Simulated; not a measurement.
**What a change does: single-point calculation on InAs**

System: InAs (Fm-3m, 2 atoms in the cell).
Method of run A: DFT PBEsol, scalar-relativistic, plane waves, PAW, no spin polarisation.

The structure derives from a Materials Project entry. Text and figures count atoms from 1; the logs count them from 0 in places.

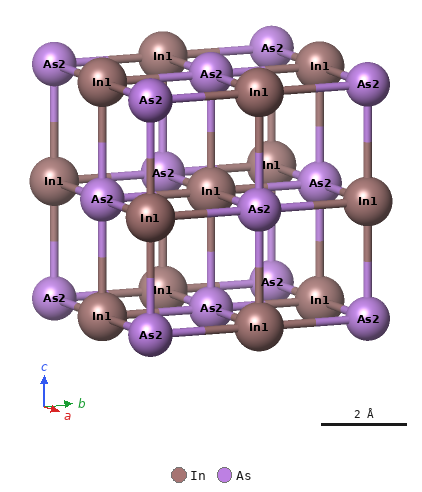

**Figure 1.** The structure as given in the input (ball-and-stick view of the cell 4 times as large as that of the calculation, set on its symmetry axes, seen slightly off an axis; atoms are numbered from 1 in the order of the input). Near neighbours in the crystal (not all of them lie inside the picture): In has 6 As at 2.83 Å; As has 6 In at 2.83 Å.

## Input, run A
```yaml
crystal:
  lattice:
    - [0.0, 2.8264640422, 2.8264640422]
    - [2.8264640422, 0.0, 2.8264640422]
    - [2.8264640422, 2.8264640422, 0.0]
  atoms:
    - { symbol: In, position: [0.5, 0.5, 0.5] }
    - { symbol: As, position: [0.0, 0.0, 0.0] }
basis:
  ecutwfc: 420
kpoints:
  mp_grid: { grid: [18, 18, 18] }
hamiltonian:
  xc: pbesol
scf:
  occupations: { method: gaussian, width: 0.15 }
output:
  forces: true
  stress: true
  eigenvalues: true
  write_density: true
  write_potential: true
  elf: true
  volumetric_format: npy
```

Command:
```bash
dft run input.yaml --threads 2 --pin off --max-ram 5120MiB --backend cpu --events-out ev --progress --plain --runs-dir out
```

Hardware: 2 threads of Intel Xeon @ 2.50GHz (Skylake/Cascade Lake), 189 GiB of memory available, shared host.

## Output, shortened to warnings, some set-up lines, iterations and results (run A)
```
Basis set: ecut = 420 eV, 893 PW (Γ), exchange–correlation on 54×54×54 points (8 copies of the dense FFT grid, shifted against one another)
Symmetry: 48 space group operations
k-points: 195 of 5832
Initial density: superposition of atomic densities (neutral atoms: chi_scale 0, normalization atom), corrected by the library's trained network
[...]
SCF iter   1: F=—  HF=-10338.564565 eV  |F-HF|=—  |Δ(HF+E_count)|=         —  Δρ=4.80e-3  dr2=1.50e-2  ethr=1.77e-3  ⟨swp⟩=5.1  Hψ=16203  notcnv=0
SCF iter   2: F=—  HF=-10338.559817 eV  |F-HF|=—  |Δ(HF+E_count)|=   4.75e-3  Δρ=2.83e-3  dr2=5.18e-3  ethr=5.34e-5  ⟨swp⟩=1.1  Hψ=5121  notcnv=0
SCF iter   3: F=—  HF=-10338.558416 eV  |F-HF|=—  |Δ(HF+E_count)|=   1.40e-3  Δρ=8.18e-4  dr2=4.60e-4  ethr=1.85e-5  ⟨swp⟩=2.8  Hψ=6312  notcnv=0
SCF iter   4: F=—  HF=-10338.558278 eV  |F-HF|=—  |Δ(HF+E_count)|=   1.38e-4  Δρ=4.21e-4  dr2=5.98e-5  ethr=1.64e-6  ⟨swp⟩=2.0  Hψ=6250  notcnv=0
SCF iter   5: F=—  HF=-10338.558288 eV  |F-HF|=—  |Δ(HF+E_count)|=   1.01e-5  Δρ=1.36e-4  dr2=8.61e-6  ethr=2.14e-7  ⟨swp⟩=2.2  Hψ=5424  notcnv=0
SCF iter   6: F=—  HF=-10338.558288 eV  |F-HF|=—  |Δ(HF+E_count)|=   1.49e-7  Δρ=9.80e-5  dr2=2.56e-6  ethr=3.08e-8  ⟨swp⟩=2.0  Hψ=6253  notcnv=0
SCF iter   7: F=—  HF=-10338.558287 eV  |F-HF|=—  |Δ(HF+E_count)|=   1.11e-6  Δρ=2.46e-5  dr2=2.19e-7  ethr=9.14e-9  ⟨swp⟩=2.5  Hψ=5952  notcnv=0
SCF iter   8: F=-10338.558287 eV  HF=-10338.558287 eV  |F-HF|=1.17e-9  |Δ(HF+E_count)|=   5.51e-8  Δρ=2.95e-6  dr2=3.71e-9  ethr=3.57e-10  ⟨swp⟩=8.6  Hψ=22072  notcnv=0
SCF 1 converged in 8 iterations: F = -10338.558287 eV  dr2 = 3.71e-9
SCF converged after 8 iterations
Free energy (F): -10338.558287 eV
Harris-Foulkes:  -10338.558287 eV  (|F-HF|=1.17e-9)
Internal energy: -10338.545257 eV  (E = F + TS)
E sigma→0 (E₀):  -10338.551772 eV
Entropy (-TS):   -0.013030 eV (-6.515 meV/atom)
Fermi energy:    10.480873 eV
--- Per-component energies (eV) ---
  E_band       = -240.489064
  E_kinetic    = 346.502913
  E_local      = -2713.707506  (includes V_loc(G=0)·N_el)
  E_nonlocal   = -300.012004
  E_hartree    = 1338.686903
  E_xc         = -292.504434
  E_vxc        = -179.575550  (∫ρ·V_xc dr)
  E_paw        = -5876.662279  (= ΣΔE_a)
  E_vpaw       = -71.070217  (= ΣTr[D̂ρ^β])
  E_aug_tail   = 0.000033  (compensation charges beyond the density's cutoff)
  E_ewald      = -2842.051214
  E_core_change = 1.202331  (= ΣΔE_core)
  E_smearing   = -0.013030  (= −TS)
  E_closure    = -0.000000  (closes the sum)
  Σ components = -10338.558287   (vs F -10338.558287, Δ=0.00e0)
--- Forces (eV/Å), atoms counted from 1 ---
  atom   1  In     0.00000000     0.00000000    -0.00000000
  atom   2  As    -0.00000000    -0.00000000     0.00000000
  max |Σ_I F_I| component: 4.57e-29 eV/Å
--- Stress (GPa, compression-positive) ---
       -0.042265      -0.000000       0.000000
       -0.000000      -0.042265      -0.000000
        0.000000      -0.000000      -0.042265
  P = ⅓ Tr σ = -0.0423 GPa (-0.423 kbar)
```

The input of run B differs as follows (lines with − go, lines with + come):
```diff
-  mp_grid: { grid: [18, 18, 18] }
+  mp_grid: { grid: [6, 6, 6] }
+  initial_density: { chi_scale: 0.0 }
-  write_density: true
-  write_potential: true
-  elf: true
-  volumetric_format: npy
```

What does this change do to the results?

The free energy of run B is 12.4 meV per atom lower, which comes mainly from the change of mesh; a solver setting shouldn't move a converged energy. The pressure goes from −0.04 to 0.11 GPa. The number of SCF iterations is the same. The irreducible k-points go from 195 to 16. On the same kind of shared host run B took about 0.11 times as long.

## Output, shortened to warnings, some set-up lines, iterations and results (run B)
```
Basis set: ecut = 420 eV, 893 PW (Γ), exchange–correlation on 54×54×54 points (8 copies of the dense FFT grid, shifted against one another)
Symmetry: 48 space group operations
k-points: 16 of 216
Initial density: superposition of atomic densities (chi_scale 0, normalization cell)
[...]
SCF iter   1: F=—  HF=-10338.759849 eV  |F-HF|=—  |Δ(HF+E_count)|=         —  Δρ=2.55e-2  dr2=5.16e-1  ethr=3.10e-3  ⟨swp⟩=5.2  Hψ=1320  notcnv=0
SCF iter   2: F=—  HF=-10338.632956 eV  |F-HF|=—  |Δ(HF+E_count)|=   1.27e-1  Δρ=1.63e-2  dr2=1.74e-1  ethr=1.84e-3  ⟨swp⟩=2.0  Hψ=476  notcnv=0
SCF iter   3: F=—  HF=-10338.585725 eV  |F-HF|=—  |Δ(HF+E_count)|=   4.72e-2  Δρ=3.67e-3  dr2=8.13e-3  ethr=6.22e-4  ⟨swp⟩=2.7  Hψ=520  notcnv=0
SCF iter   4: F=—  HF=-10338.583236 eV  |F-HF|=—  |Δ(HF+E_count)|=   2.49e-3  Δρ=1.08e-3  dr2=3.81e-4  ethr=2.90e-5  ⟨swp⟩=2.0  Hψ=521  notcnv=0
SCF iter   5: F=—  HF=-10338.583047 eV  |F-HF|=—  |Δ(HF+E_count)|=   1.89e-4  Δρ=5.05e-4  dr2=6.35e-5  ethr=1.36e-6  ⟨swp⟩=2.0  Hψ=512  notcnv=0
SCF iter   6: F=—  HF=-10338.583076 eV  |F-HF|=—  |Δ(HF+E_count)|=   2.92e-5  Δρ=7.80e-5  dr2=1.95e-6  ethr=2.27e-7  ⟨swp⟩=2.9  Hψ=520  notcnv=0
SCF iter   7: F=—  HF=-10338.583078 eV  |F-HF|=—  |Δ(HF+E_count)|=   2.45e-6  Δρ=1.58e-5  dr2=1.00e-7  ethr=3.57e-10  ⟨swp⟩=4.1  Hψ=1362  notcnv=0
SCF iter   8: F=-10338.583078 eV  HF=-10338.583078 eV  |F-HF|=9.24e-10  |Δ(HF+E_count)|=   1.10e-7  Δρ=3.48e-6  dr2=7.95e-9  ethr=3.57e-10  ⟨swp⟩=4.8  Hψ=1008  notcnv=0
SCF 1 converged in 8 iterations: F = -10338.583078 eV  dr2 = 7.95e-9
SCF converged after 8 iterations
Free energy (F): -10338.583078 eV
Harris-Foulkes:  -10338.583078 eV  (|F-HF|=9.24e-10)
Internal energy: -10338.567136 eV  (E = F + TS)
E sigma→0 (E₀):  -10338.575107 eV
Entropy (-TS):   -0.015943 eV (-7.971 meV/atom)
Fermi energy:    10.522330 eV
--- Per-component energies (eV) ---
  E_band       = -240.386663
  E_kinetic    = 346.517420
  E_local      = -2713.801992  (includes V_loc(G=0)·N_el)
  E_nonlocal   = -300.080917
  E_hartree    = 1338.745155
  E_xc         = -292.586556
  E_vxc        = -179.671978  (∫ρ·V_xc dr)
  E_paw        = -5876.511395  (= ΣΔE_a)
  E_vpaw       = -70.836643  (= ΣTr[D̂ρ^β])
  E_aug_tail   = 0.000033  (compensation charges beyond the density's cutoff)
  E_ewald      = -2842.051214
  E_core_change = 1.202331  (= ΣΔE_core)
  E_smearing   = -0.015943  (= −TS)
  E_closure    = 0.000000  (closes the sum)
  Σ components = -10338.583078   (vs F -10338.583078, Δ=0.00e0)
--- Forces (eV/Å), atoms counted from 1 ---
  atom   1  In     0.00000000    -0.00000000    -0.00000000
  atom   2  As    -0.00000000     0.00000000     0.00000000
  max |Σ_I F_I| component: 6.94e-29 eV/Å
--- Stress (GPa, compression-positive) ---
        0.111344      -0.000000       0.000000
       -0.000000       0.111344      -0.000000
        0.000000       0.000000       0.111344
  P = ⅓ Tr σ = 0.1113 GPa (1.113 kbar)
```

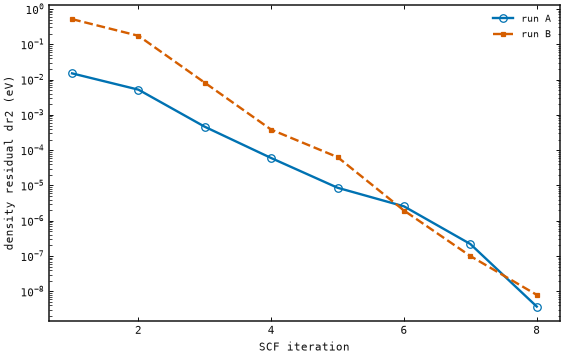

**Figure 2.** Convergence of the two runs: density residual dr2 against the SCF iteration. Run A takes 8 iterations in all, and run B takes 8.

## The two runs side by side

| quantity | run A | run B |
| --- | --- | --- |
| outcome | converged | converged |
| free energy per atom (eV) | −5169.2791 | −5169.2915 |
| energy per atom, smearing taken to zero (eV) | −5169.2759 | −5169.2876 |
| gap on the mesh (eV) | 0.00 | 0.00 |
| pressure (GPa) | −0.04 | 0.11 |
| largest force (eV/Å) | 0.000 | 0.000 |
| SCF iterations | 8 | 8 |
| irreducible k-points | 195 | 16 |
| plane waves at Γ | 893 | 893 |
| wall time (shared host) | 19 s | 2.2 s |

For run B: These settings are looser than, or depart from, a standard set-up, so the numbers are not reference values for this system.
